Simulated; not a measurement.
# Band-structure calculation, with input and output: SiC (part 2 of 2)

The same run, continued: SiC (P6₃mc, 12 atoms in the cell); DFT, HSE06, plane waves, PAW, no spin polarisation; cutoff 420 eV, 6×6×2 k-mesh, fixed occupations. The structure derives from a Materials Project entry. The geometry comes from this level: r2SCAN.

Geometry of the input (Å; fractional positions):
```
3.0783  0.0000  0.0000
-1.5392  2.6659  0.0000
0.0000  0.0000  15.1082
Si 0.3333  0.6667  0.8330
Si 0.6667  0.3333  0.3330
Si 0.6667  0.3333  0.6665
Si 0.3333  0.6667  0.1665
Si 0.0000  0.0000  0.4997
Si 0.0000  0.0000  0.9997
C  0.0000  0.0000  0.8744
C  0.0000  0.0000  0.3744
C  0.3333  0.6667  0.7080
C  0.6667  0.3333  0.2080
C  0.6667  0.3333  0.5415
C  0.3333  0.6667  0.0415
```

Output, continued:
```
  k-point 2: bands = ["-7.5807", "-7.0204", "-6.9838", "-5.3892", "-5.3596", "-3.8223", "0.0134", "2.3873", "2.4295", "5.3299", "5.4881", "5.5896", "6.1597", "6.2139", "6.8731", "7.0161", "7.1820", "7.2182", "7.2735", "7.5036", "8.1116", "8.1540", "8.5802", "8.6848", "14.7760", "15.1868", "15.2871", "16.0158", "16.5382", "17.0125", "17.4162"]
  k-point 13: bands = ["-3.1944", "-3.1944", "-3.0599", "-3.0599", "-3.0184", "-3.0184", "0.7856", "0.7856", "0.9697", "0.9697", "1.3957", "1.3957", "2.6293", "2.6293", "3.2153", "3.2153", "3.6746", "3.6746", "5.6233", "5.6233", "6.0835", "6.0835", "6.4942", "6.4942", "13.5975", "13.5975", "14.3415", "14.3415", "15.5756", "15.5756", "17.5992"]
```

File rho_z.tsv:
```
# z_ang	rho[e/angstrom^3]
# format = dft-planar-average/11
# lattice	3.078310506	-0.000000000	0.000000000
# lattice	-1.539155253	2.665895099	0.000000000
# lattice	0.000000000	0.000000000	15.108218905
# sites	12
# site	14	0.000000000	1.777263399	12.584849509
# site	14	1.539155253	0.888631699	5.030740057
# site	14	1.539155253	0.888631699	10.069608707
# site	14	0.000000000	1.777263399	2.515499254
# site	14	0.000000000	0.000000000	7.549807241
# site	14	0.000000000	0.000000000	15.103916693
# site	6	0.000000000	0.000000000	13.210170638
# site	6	0.000000000	0.000000000	5.656061186
# site	6	0.000000000	1.777263399	10.696659645
# site	6	1.539155253	0.888631699	3.142550193
# site	6	1.539155253	0.888631699	8.181616732
# site	6	0.000000000	1.777263399	0.627507280
0.000000	4.143797e-1
0.139891	5.039890e-1
0.279782	5.811150e-1
0.419673	6.245618e-1
0.559564	6.234452e-1
0.699455	5.843514e-1
0.839345	5.225060e-1
0.979236	4.498158e-1
1.119127	3.759478e-1
1.259018	3.111488e-1
1.398909	2.625629e-1
1.538800	2.317759e-1
1.678691	2.159700e-1
1.818582	2.111177e-1
1.958473	2.159089e-1
2.098364	2.340080e-1
2.238255	2.720047e-1
2.378146	3.339133e-1
2.518036	4.162943e-1
2.657927	5.061930e-1
2.797818	5.831570e-1
2.937709	6.259227e-1
3.077600	6.238857e-1
3.217491	5.840342e-1
3.357382	5.217079e-1
3.497273	4.487673e-1
3.637164	3.749205e-1
3.777055	3.104000e-1
3.916946	2.622153e-1
4.056837	2.318119e-1
4.196727	2.162862e-1
4.336618	2.116128e-1
4.476509	2.165699e-1
4.616400	2.349528e-1
4.756291	2.734360e-1
4.896182	3.360040e-1
5.036073	4.190241e-1
5.175964	5.092240e-1
5.315855	5.859251e-1
5.455746	6.279160e-1
5.595637	6.247369e-1
5.735528	5.834053e-1
5.875418	5.194742e-1
6.015309	4.453587e-1
6.155200	3.711354e-1
6.295091	3.069064e-1
6.434982	2.593523e-1
6.574873	2.296254e-1
6.714764	2.146359e-1
6.854655	2.102773e-1
6.994546	2.152613e-1
7.134437	2.333031e-1
7.274328	2.710287e-1
7.414219	3.324904e-1
7.554109	4.143797e-1
7.694000	5.039890e-1
7.833891	5.811150e-1
7.973782	6.245618e-1
8.113673	6.234452e-1
8.253564	5.843514e-1
8.393455	5.225060e-1
8.533346	4.498158e-1
8.673237	3.759478e-1
8.813128	3.111488e-1
8.953019	2.625629e-1
9.092910	2.317759e-1
9.232800	2.159700e-1
9.372691	2.111177e-1
9.512582	2.159089e-1
9.652473	2.340080e-1
9.792364	2.720047e-1
9.932255	3.339133e-1
10.072146	4.162943e-1
10.212037	5.061930e-1
10.351928	5.831570e-1
10.491819	6.259227e-1
10.631710	6.238857e-1
10.771601	5.840342e-1
10.911491	5.217079e-1
11.051382	4.487673e-1
11.191273	3.749205e-1
11.331164	3.104000e-1
11.471055	2.622153e-1
11.610946	2.318119e-1
11.750837	2.162862e-1
11.890728	2.116128e-1
12.030619	2.165699e-1
12.170510	2.349528e-1
12.310401	2.734360e-1
12.450292	3.360040e-1
12.590182	4.190241e-1
12.730073	5.092240e-1
12.869964	5.859251e-1
13.009855	6.279160e-1
13.149746	6.247369e-1
13.289637	5.834053e-1
13.429528	5.194742e-1
13.569419	4.453587e-1
13.709310	3.711354e-1
13.849201	3.069064e-1
13.989092	2.593523e-1
14.128982	2.296254e-1
14.268873	2.146359e-1
14.408764	2.102773e-1
14.548655	2.152613e-1
14.688546	2.333031e-1
14.828437	2.710287e-1
14.968328	3.324904e-1
```

File v_z.tsv:
```
# z_ang	v_es[eV]	v_tot[eV]
# format = dft-planar-average/11
# xc	hse06
# density_cutoff_ev	1680
# datasets	Si=:simpson_from_first_knot:soft:fock:shift=0	C=:simpson_from_first_knot:soft:fock:shift=0
# lattice	3.078310506	-0.000000000	0.000000000
# lattice	-1.539155253	2.665895099	0.000000000
# lattice	0.000000000	0.000000000	15.108218905
# sites	12
# site	14	0.000000000	1.777263399	12.584849509
# site	14	1.539155253	0.888631699	5.030740057
# site	14	1.539155253	0.888631699	10.069608707
# site	14	0.000000000	1.777263399	2.515499254
# site	14	0.000000000	0.000000000	7.549807241
# site	14	0.000000000	0.000000000	15.103916693
# site	6	0.000000000	0.000000000	13.210170638
# site	6	0.000000000	0.000000000	5.656061186
# site	6	0.000000000	1.777263399	10.696659645
# site	6	1.539155253	0.888631699	3.142550193
# site	6	1.539155253	0.888631699	8.181616732
# site	6	0.000000000	1.777263399	0.627507280
0.000000	-4.407831e0	-1.500433e1
0.139891	-5.401401e0	-1.635493e1
0.279782	-5.949830e0	-1.703137e1
0.419673	-5.649536e0	-1.661408e1
0.559564	-4.228390e0	-1.487566e1
0.699455	-1.649319e0	-1.194151e1
0.839345	1.559732e0	-8.336228e0
0.979236	4.831545e0	-4.555490e0
1.119127	7.789724e0	-1.064960e0
1.259018	9.785648e0	1.416608e0
1.398909	1.048019e1	2.460795e0
1.538800	1.015770e1	2.339996e0
1.678691	9.011027e0	1.257321e0
1.818582	6.916178e0	-9.339479e-1
1.958473	4.108253e0	-3.983027e0
2.098364	1.227271e0	-7.395254e0
2.238255	-1.253600e0	-1.060617e1
2.378146	-3.090679e0	-1.313536e1
2.518036	-4.372781e0	-1.498348e1
2.657927	-5.397402e0	-1.636502e1
2.797818	-5.963416e0	-1.705782e1
2.937709	-5.665696e0	-1.664091e1
3.077600	-4.230030e0	-1.488310e1
3.217491	-1.622704e0	-1.191366e1
3.357382	1.614430e0	-8.277285e0
3.497273	4.899307e0	-4.482093e0
3.637164	7.854428e0	-9.952512e-1
3.777055	9.832745e0	1.466632e0
3.916946	1.050870e1	2.488293e0
4.056837	1.017396e1	2.352580e0
4.196727	9.012356e0	1.251420e0
4.336618	6.899841e0	-9.590908e-1
4.476509	4.083143e0	-4.020658e0
4.616400	1.204238e0	-7.435680e0
4.756291	-1.269404e0	-1.064065e1
4.896182	-3.098394e0	-1.316091e1
5.036073	-4.383383e0	-1.501054e1
5.175964	-5.413706e0	-1.639466e1
5.315855	-5.970174e0	-1.707514e1
5.455746	-5.651393e0	-1.663279e1
5.595637	-4.186387e0	-1.484142e1
5.735528	-1.555799e0	-1.184452e1
5.875418	1.684418e0	-8.201017e0
6.015309	4.957753e0	-4.412230e0
6.155200	7.887447e0	-9.362184e-1
6.295091	9.824678e0	1.509160e0
6.434982	1.046824e1	2.496528e0
6.574873	1.011690e1	2.294374e0
6.714764	8.947412e0	1.197508e0
6.854655	6.833659e0	-9.594461e-1
6.994546	4.016591e0	-4.023707e0
7.134437	1.137069e0	-7.458962e0
7.274328	-1.334114e0	-1.067155e1
7.414219	-3.154114e0	-1.318489e1
7.554109	-4.407831e0	-1.500433e1
7.694000	-5.401401e0	-1.635493e1
7.833891	-5.949830e0	-1.703137e1
7.973782	-5.649536e0	-1.661408e1
8.113673	-4.228390e0	-1.487566e1
8.253564	-1.649319e0	-1.194151e1
8.393455	1.559732e0	-8.336228e0
8.533346	4.831545e0	-4.555490e0
8.673237	7.789724e0	-1.064960e0
8.813128	9.785648e0	1.416608e0
8.953019	1.048019e1	2.460795e0
9.092910	1.015770e1	2.339996e0
9.232800	9.011027e0	1.257321e0
9.372691	6.916178e0	-9.339479e-1
9.512582	4.108253e0	-3.983027e0
9.652473	1.227271e0	-7.395254e0
9.792364	-1.253600e0	-1.060617e1
9.932255	-3.090679e0	-1.313536e1
10.072146	-4.372781e0	-1.498348e1
10.212037	-5.397402e0	-1.636502e1
10.351928	-5.963416e0	-1.705782e1
10.491819	-5.665696e0	-1.664091e1
10.631710	-4.230030e0	-1.488310e1
10.771601	-1.622704e0	-1.191366e1
10.911491	1.614430e0	-8.277285e0
11.051382	4.899307e0	-4.482093e0
11.191273	7.854428e0	-9.952512e-1
11.331164	9.832745e0	1.466632e0
11.471055	1.050870e1	2.488293e0
11.610946	1.017396e1	2.352580e0
11.750837	9.012356e0	1.251420e0
11.890728	6.899841e0	-9.590908e-1
12.030619	4.083143e0	-4.020658e0
12.170510	1.204238e0	-7.435680e0
12.310401	-1.269404e0	-1.064065e1
12.450292	-3.098394e0	-1.316091e1
12.590182	-4.383383e0	-1.501054e1
12.730073	-5.413706e0	-1.639466e1
12.869964	-5.970174e0	-1.707514e1
13.009855	-5.651393e0	-1.663279e1
13.149746	-4.186387e0	-1.484142e1
13.289637	-1.555799e0	-1.184452e1
13.429528	1.684418e0	-8.201017e0
13.569419	4.957753e0	-4.412230e0
13.709310	7.887447e0	-9.362184e-1
13.849201	9.824678e0	1.509160e0
13.989092	1.046824e1	2.496528e0
14.128982	1.011690e1	2.294374e0
14.268873	8.947412e0	1.197508e0
14.408764	6.833659e0	-9.594461e-1
14.548655	4.016591e0	-4.023707e0
14.688546	1.137069e0	-7.458962e0
14.828437	-1.334114e0	-1.067155e1
14.968328	-3.154114e0	-1.318489e1
```

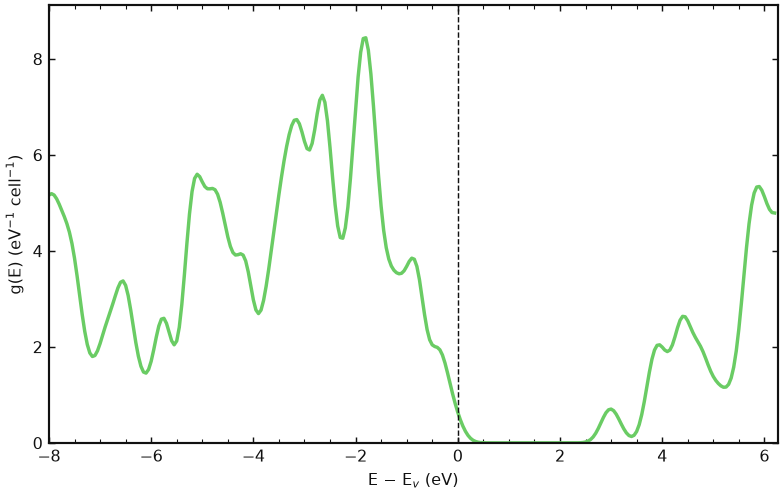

*Density of states (the curve is built from the levels of the k mesh with Gaussians 0.4 eV wide, which also blur the band edges), with energies from the valence-band top.*

There is a gap of 2.91 eV on the k-point mesh. Small ripples come from the finite k-point mesh.

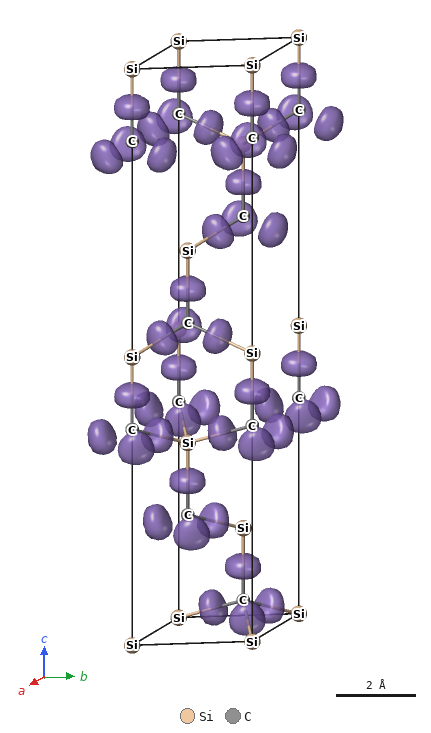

*Isosurface of the electron localisation function at 0.85 (purple), seen slightly off an axis. Only the valence region is drawn (cores and ρ < 0.01 e/Å³ removed). Sticks mark near contacts. The outline is the cell set on symmetry axes.*

Values along the shortest contacts: Si–C (1.88 Å): the ELF peaks at about 0.95 between the atoms, which marks a covalent bond. In a PAW calculation such maps are meaningful between the atoms, not at the nuclei.

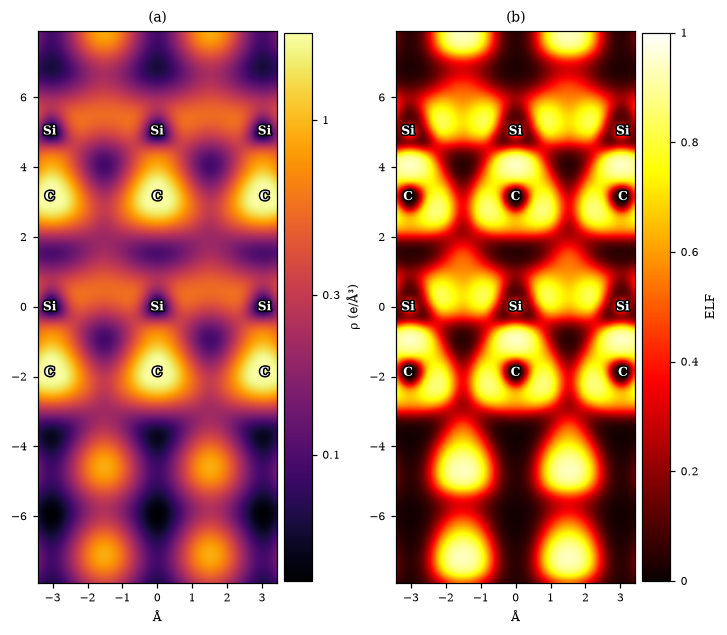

*(a) valence electron density; (b) ELF on the (010) plane of the conventional cell.*

The plane passes through Si and C nuclei. Away from the nuclei the density in this plane falls to 0.04 e/Å³ at its lowest.

Cost: the HSE06 single point behind this (12 atoms in its input) took 99 s on 4 threads of Arm Neoverse V2, with a peak memory of 1.9 GiB. Command: `dft run input.yaml --threads 4 --pin off --max-ram 7372MiB --backend cpu --events-out ev --progress --plain --runs-dir out`. The host was shared with other jobs. The program was a development build.
